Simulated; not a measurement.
## What a change does: geometry relaxation on Ni2Si

System: Ni2Si (P6₃/mmc, 6 atoms in the cell).
Method of the first run: Kohn-Sham DFT of a periodic cell, PBEsol with D3(BJ), built-in PAW, spin-polarised.

The structure derives from an entry of the Crystallography Open Database. Text and figures count atoms from 1; the logs count them from 0 in places.

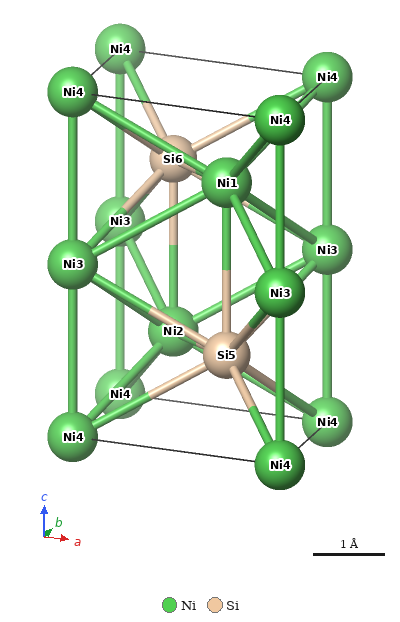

The input geometry (ball-and-stick view of the cell of the calculation, seen slightly off an axis; atoms are numbered from 1 in the order of the input). An atom can appear more than once, as a periodic image. Near neighbours in the periodic cell (some may lie outside the picture): Ni has 6 Ni at 2.54 Å and 5 Si at 2.21 to 2.47 Å; Ni has 8 Ni at 2.47 to 2.54 Å and 6 Si at 2.54 Å; Si has 11 Ni at 2.21 to 2.54 Å.

**The input, the first run**
```yaml
crystal:
  lattice:
    - [3.836, 0.0, 0.0]
    - [-1.918, 3.3220734489, 0.0]
    - [0.0, 0.0, 4.948]
  atoms:
    - { symbol: Ni, position: [0.6666666667, 0.3333333333, 0.75], spin: 1.0 }
    - { symbol: Ni, position: [0.3333333333, 0.6666666667, 0.25], spin: 1.0 }
    - { symbol: Ni, position: [0.0, 0.0, 0.5], spin: 1.0 }
    - { symbol: Ni, position: [0.0, 0.0, 0.0], spin: 1.0 }
    - { symbol: Si, position: [0.6666666667, 0.3333333333, 0.25] }
    - { symbol: Si, position: [0.3333333333, 0.6666666667, 0.75] }
hamiltonian:
  xc: pbesol
  pseudopotentials: { kind: paw }
  dispersion: d3bj
magnetization:
  spin_polarized: true
kpoints:
  mp_grid: { grid: [6, 6, 5] }
scf:
  occupations: { method: fermi_dirac, width: 0.05 }
output:
  forces: true
  stress: true
  eigenvalues: true
relax:
  f_tol: 0.01
  max_steps: 40
  cell: { stress_tol: 0.05 }
```

Launched with:
```bash
dft run input.yaml --threads 2 --pin off --max-ram 5632MiB --backend cpu --events-out ev --progress --plain --runs-dir out
```

Hardware: 2 threads of Arm Neoverse N1, 24 GiB of memory available, shared host.

**Output, shortened to warnings, some set-up lines, iterations and results (the first run)**
```
WARN: the starting moments were not kept: the SCF closed with an absolute magnetisation of 1.5e-6 μB, where they sum to 4 μB in size (4 sites). That is at most 0.1 of that sum. Measured as dr2_m measures the in/out step, that magnetisation stands 1.2e-12 eV from none, at or under the dr2_threshold of 1.0e-7 eV: it is no larger than a step whose dr2_m would equal this threshold. The system may …
Basis set: ecut = 420 eV, 1229 PW (Γ), exchange–correlation on 54×54×72 points (8 copies of the dense FFT grid, shifted against one another)
Symmetry: 24 space group operations
k-points: 21 of 180
Initial density: superposition of atomic densities (chi_scale 0.1, normalization cell)
[...]
SCF iter   1: F=—  HF=-24462.824528 eV  |F-HF|=—  |Δ(HF+E_count)|=         —  Δρ=8.17e-2 (↑8.17e-2 ↓3.33e-2)  dr2=3.90e0  dr2_m=7.70e-1  M=2.166 μB ∫|m|=2.768 μB  β_m=0.30  …
SCF iter   2: F=—  HF=-24462.071596 eV  |F-HF|=—  |Δ(HF+E_count)|=   7.53e-1  Δρ=5.39e-2 (↑2.71e-2 ↓5.39e-2)  dr2=7.15e-1  dr2_m=8.08e-1  M=1.825 μB ∫|m|=2.328 μB  β_m=0.32  …
SCF iter   3: F=—  HF=-24464.707843 eV  |F-HF|=—  |Δ(HF+E_count)|=    2.64e0  Δρ=5.05e-2 (↑2.50e-2 ↓5.05e-2)  dr2=6.70e-1  dr2_m=7.43e-1  M=1.559 μB ∫|m|=2.005 μB  β_m=0.23  …
SCF iter   4: F=—  HF=-24466.507848 eV  |F-HF|=—  |Δ(HF+E_count)|=    1.80e0  Δρ=4.25e-2 (↑2.42e-2 ↓4.25e-2)  dr2=4.53e-1  dr2_m=5.92e-1  M=1.311 μB ∫|m|=1.689 μB  β_m=0.20  …
SCF iter   5: F=—  HF=-24467.658323 eV  |F-HF|=—  |Δ(HF+E_count)|=    1.15e0  Δρ=2.96e-2 (↑2.96e-2 ↓2.38e-2)  dr2=1.86e-1  dr2_m=3.54e-1  M=1.001 μB ∫|m|=1.304 μB  β_m=0.36  …
[... 51 lines ...]
SCF iter   8: F=—  HF=-24469.154651 eV  |F-HF|=—  |Δ(HF+E_count)|=  7.35e-10  Δρ=1.22e-7 (↑1.20e-7 ↓1.22e-7)  dr2=2.73e-11  dr2_m=1.35e-15  M=0.000 μB ∫|m|=0.000 μB  β_m=0.83 …
SCF iter   9: F=—  HF=-24469.154651 eV  |F-HF|=—  |Δ(HF+E_count)|=  5.46e-11  Δρ=5.01e-8 (↑5.01e-8 ↓4.95e-8)  dr2=4.84e-12  dr2_m=8.32e-17  M=-0.000 μB ∫|m|=0.000 μB  …
SCF iter  10: F=-24469.154651 eV  HF=-24469.154651 eV  |F-HF|=7.28e-12  |Δ(HF+E_count)|=  3.64e-12  Δρ=1.05e-7 (↑1.05e-7 ↓1.05e-7)  dr2=2.24e-11  dr2_m=7.73e-19  M=-0.000 μB …
SCF 5 converged in 10 iterations: F = -24469.154651 eV  dr2 = 2.24e-11
relax step   5: F+E_penalty+E_count = -24469.15465131 eV  Δ(F+E_penalty+E_count) = +4.569e-4 eV  max|allowed force component| = 2.220e-16 eV/Å  Δτ_max = 0.0000 Å  P = -0.000 …
basis re-selected at this cell: Δ(F+E_penalty+E_count) = +4.569e-4 eV, ΔP = +0.004 GPa vs the last step (what re-selecting the basis moved, of the pressure what is left beyond the Pulay correction that the steps carried, after the strain that the cell walked since its last selection, with what the …
SCF converged after 10 iterations
Magnetization: -0.0000 μB (40.0000 up, 40.0000 down)
Absolute magnetization: 0.0000 μB (∫|ρ↑−ρ↓|, with the PAW one-centre terms)
Spin contamination: 0.0000 ħ² per cell (⟨S²⟩ above its minimum at these occupations)
Per-site moments (μB) at R_I (Å): [(1.198429882907098e-10, 0.9129882539547296), (1.1984290651545642e-10, 0.9129882539547296), (-2.1067468923436818e-10, 1.0016885281911319), (-2.106749463765822e-10, 1.0016885281911319), (1.9991600354044346e-11, 0.9129882539547296), (1.999174759448943e-11, …
Free energy (F): -24469.154651 eV
Harris-Foulkes:  -24469.154651 eV  (|F-HF|=7.28e-12)
Internal energy: -24469.131187 eV  (E = F + TS)
E sigma→0 (E₀):  -24469.142919 eV
Entropy (-TS):   -0.023464 eV (-3.911 meV/atom)
Fermi energy:    18.296299 eV
--- Per-component energies (eV) ---
  E_band       = -1060.847098
  E_kinetic    = 1237.626062
  E_local      = -15592.929923  (includes V_loc(G=0)·N_el)
  E_nonlocal   = 2601.191029
  E_hartree    = 6674.602844
  E_xc         = -457.413396
  E_vxc        = -544.459408  (∫ρ·V_xc dr)
  E_paw        = -7384.381829  (= ΣΔE_a)
  E_vpaw       = -2111.481990  (= ΣTr[D̂ρ^β])
  E_aug_tail   = 0.001898  (compensation charges beyond the density's cutoff)
  E_ewald      = -11545.871165
  E_disp       = -2.808985  (pairwise vdW)
  E_core_change = 0.852277  (= ΣΔE_core)
  E_smearing   = -0.023464  (= −TS)
  E_closure    = -0.000000  (closes the sum)
  Σ components = -24469.154651   (vs F -24469.154651, Δ=0.00e0)
--- Forces (eV/Å), atoms counted from 1 ---
  atom   1  Ni     0.00000000    -0.00000000    -0.00000000
  atom   2  Ni    -0.00000000     0.00000000     0.00000000
  atom   3  Ni     0.00000000    -0.00000000     0.00000000
  atom   4  Ni     0.00000000     0.00000000     0.00000000
  atom   5  Si     0.00000000    -0.00000000    -0.00000000
  atom   6  Si     0.00000000     0.00000000     0.00000000
  max |Σ_I F_I| component: 5.55e-17 eV/Å
--- Stress (GPa, compression-positive) ---
        0.010282       0.000000       0.000000
[...]
```

The second run used a changed input.

**The two runs side by side**

| quantity | the first run | the second run |
| --- | --- | --- |
| outcome | converged | converged |
| free energy per atom (eV) | −4078.1924 | −4078.0275 |
| energy per atom, smearing taken to zero (eV) | −4078.1905 | −4078.0256 |
| gap on the mesh (eV) | 0.00 | 0.00 |
| net moment of the cell (μB) | 0.00 | 0.00 |
| absolute moment of the cell (μB) | 0.00 | 0.00 |
| pressure (GPa) | 0.00 | 0.00 |
| volume per atom (Å³) | 10.30 | 10.43 |
| largest force (eV/Å) | 0.000 | 0.000 |
| SCF iterations | 51 | 57 |
| irreducible k-points | 21 | 21 |
| wall time (shared host) | 55 s | 66 s |

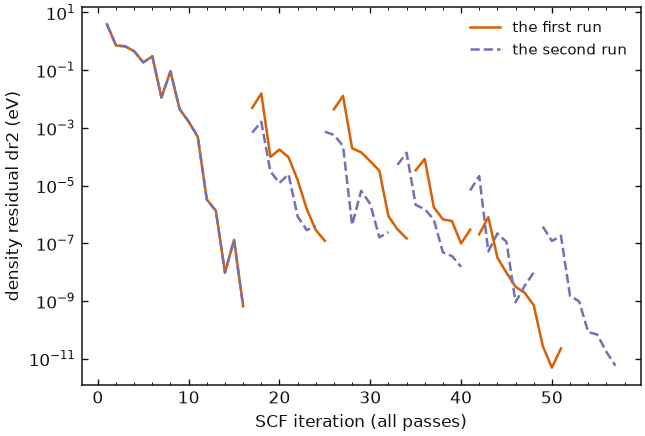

Convergence of the two runs: density residual dr2 against the SCF iteration. A break in a curve parts two SCF passes. The first run takes 51 iterations in all, and the second run takes 57.

What was changed in the input?

The change (lines with − go, lines with + come):
```diff
-  dispersion: d3bj
+  dispersion: d4
```

The total energies belong to different models, so their difference says nothing on which is more stable or more accurate. The volume per atom goes from 10.30 to 10.43 Å³. The SCF takes 57 iterations over all geometry steps against 51.

**Output, shortened to warnings, some set-up lines, iterations and results (the second run)**
```
WARN: the starting moments were not kept: the SCF closed with an absolute magnetisation of 1.5e-6 μB, where they sum to 4 μB in size (4 sites). That is at most 0.1 of that sum. Measured as dr2_m measures the in/out step, that magnetisation stands 1.2e-12 eV from none, at or under the dr2_threshold of 1.0e-7 eV: it is no larger than a step whose dr2_m would equal this threshold. The system may …
Basis set: ecut = 420 eV, 1229 PW (Γ), exchange–correlation on 54×54×72 points (8 copies of the dense FFT grid, shifted against one another)
Symmetry: 24 space group operations
k-points: 21 of 180
Initial density: superposition of atomic densities (chi_scale 0.1, normalization cell)
[...]
SCF iter   1: F=—  HF=-24461.851052 eV  |F-HF|=—  |Δ(HF+E_count)|=         —  Δρ=8.17e-2 (↑8.17e-2 ↓3.33e-2)  dr2=3.90e0  dr2_m=7.70e-1  M=2.166 μB ∫|m|=2.768 μB  β_m=0.30  …
SCF iter   2: F=—  HF=-24461.098120 eV  |F-HF|=—  |Δ(HF+E_count)|=   7.53e-1  Δρ=5.39e-2 (↑2.71e-2 ↓5.39e-2)  dr2=7.15e-1  dr2_m=8.08e-1  M=1.825 μB ∫|m|=2.328 μB  β_m=0.32  …
SCF iter   3: F=—  HF=-24463.734367 eV  |F-HF|=—  |Δ(HF+E_count)|=    2.64e0  Δρ=5.05e-2 (↑2.50e-2 ↓5.05e-2)  dr2=6.70e-1  dr2_m=7.43e-1  M=1.559 μB ∫|m|=2.005 μB  β_m=0.23  …
SCF iter   4: F=—  HF=-24465.534372 eV  |F-HF|=—  |Δ(HF+E_count)|=    1.80e0  Δρ=4.25e-2 (↑2.42e-2 ↓4.25e-2)  dr2=4.53e-1  dr2_m=5.92e-1  M=1.311 μB ∫|m|=1.689 μB  β_m=0.20  …
SCF iter   5: F=—  HF=-24466.684847 eV  |F-HF|=—  |Δ(HF+E_count)|=    1.15e0  Δρ=2.96e-2 (↑2.96e-2 ↓2.38e-2)  dr2=1.86e-1  dr2_m=3.54e-1  M=1.001 μB ∫|m|=1.304 μB  β_m=0.36  …
[... 59 lines ...]
SCF iter   7: F=—  HF=-24468.165255 eV  |F-HF|=—  |Δ(HF+E_count)|=  2.84e-10  Δρ=1.86e-7 (↑1.86e-7 ↓1.86e-7)  dr2=6.80e-11  dr2_m=1.24e-16  M=-0.000 μB ∫|m|=0.000 μB  …
SCF iter   8: F=—  HF=-24468.165255 eV  |F-HF|=—  |Δ(HF+E_count)|=  1.27e-10  Δρ=9.26e-8 (↑9.25e-8 ↓9.26e-8)  dr2=1.71e-11  dr2_m=1.56e-18  M=-0.000 μB ∫|m|=0.000 μB  …
SCF iter   9: F=-24468.165255 eV  HF=-24468.165255 eV  |F-HF|=7.28e-12  |Δ(HF+E_count)|=  2.55e-11  Δρ=5.03e-8 (↑5.03e-8 ↓5.02e-8)  dr2=5.67e-12  dr2_m=3.20e-18  M=0.000 μB …
SCF 6 converged in 9 iterations: F = -24468.165255 eV  dr2 = 5.67e-12
relax step   6: F+E_penalty+E_count = -24468.16525525 eV  Δ(F+E_penalty+E_count) = +1.548e-4 eV  max|allowed force component| = 1.110e-16 eV/Å  Δτ_max = 0.0000 Å  P = +0.002 …
basis re-selected at this cell: Δ(F+E_penalty+E_count) = +1.548e-4 eV, ΔP = +0.002 GPa vs the last step (what re-selecting the basis moved, of the pressure what is left beyond the Pulay correction that the steps carried, after the strain that the cell walked since its last selection, with what the …
SCF converged after 9 iterations
Magnetization: 0.0000 μB (40.0000 up, 40.0000 down)
Absolute magnetization: 0.0000 μB (∫|ρ↑−ρ↓|, with the PAW one-centre terms)
Spin contamination: 0.0000 ħ² per cell (⟨S²⟩ above its minimum at these occupations)
Per-site moments (μB) at R_I (Å): [(-1.4517639902773105e-10, 0.9164162165070557), (-1.451763545579614e-10, 0.9164162165070557), (6.177251323797507e-10, 1.0067451505349587), (6.177249446402285e-10, 1.0067451505349587), (8.143836721704815e-11, 0.9164162165070557), (8.143866638365621e-11, …
Free energy (F): -24468.165255 eV
Harris-Foulkes:  -24468.165255 eV  (|F-HF|=7.28e-12)
Internal energy: -24468.141420 eV  (E = F + TS)
E sigma→0 (E₀):  -24468.153337 eV
Entropy (-TS):   -0.023836 eV (-3.973 meV/atom)
Fermi energy:    18.016411 eV
--- Per-component energies (eV) ---
  E_band       = -1079.858513
  E_kinetic    = 1235.748260
  E_local      = -15668.761453  (includes V_loc(G=0)·N_el)
  E_nonlocal   = 2601.348655
  E_hartree    = 6703.630944
  E_xc         = -456.555323
  E_vxc        = -543.333410  (∫ρ·V_xc dr)
  E_paw        = -7384.679343  (= ΣΔE_a)
  E_vpaw       = -2112.124524  (= ΣTr[D̂ρ^β])
  E_aug_tail   = 0.001917  (compensation charges beyond the density's cutoff)
  E_ewald      = -11497.935485
  E_disp       = -1.791869  (pairwise vdW)
  E_core_change = 0.852277  (= ΣΔE_core)
  E_smearing   = -0.023836  (= −TS)
  E_closure    = -0.000000  (closes the sum)
  Σ components = -24468.165255   (vs F -24468.165255, Δ=0.00e0)
--- Forces (eV/Å), atoms counted from 1 ---
  atom   1  Ni     0.00000000     0.00000000    -0.00000000
  atom   2  Ni    -0.00000000    -0.00000000     0.00000000
  atom   3  Ni     0.00000000     0.00000000     0.00000000
  atom   4  Ni     0.00000000    -0.00000000     0.00000000
  atom   5  Si     0.00000000     0.00000000     0.00000000
  atom   6  Si    -0.00000000    -0.00000000    -0.00000000
  max |Σ_I F_I| component: 1.85e-17 eV/Å
--- Stress (GPa, compression-positive) ---
        0.001927       0.000000       0.000000
[...]
```

For both runs: Warnings: starting moments were lost or changed.
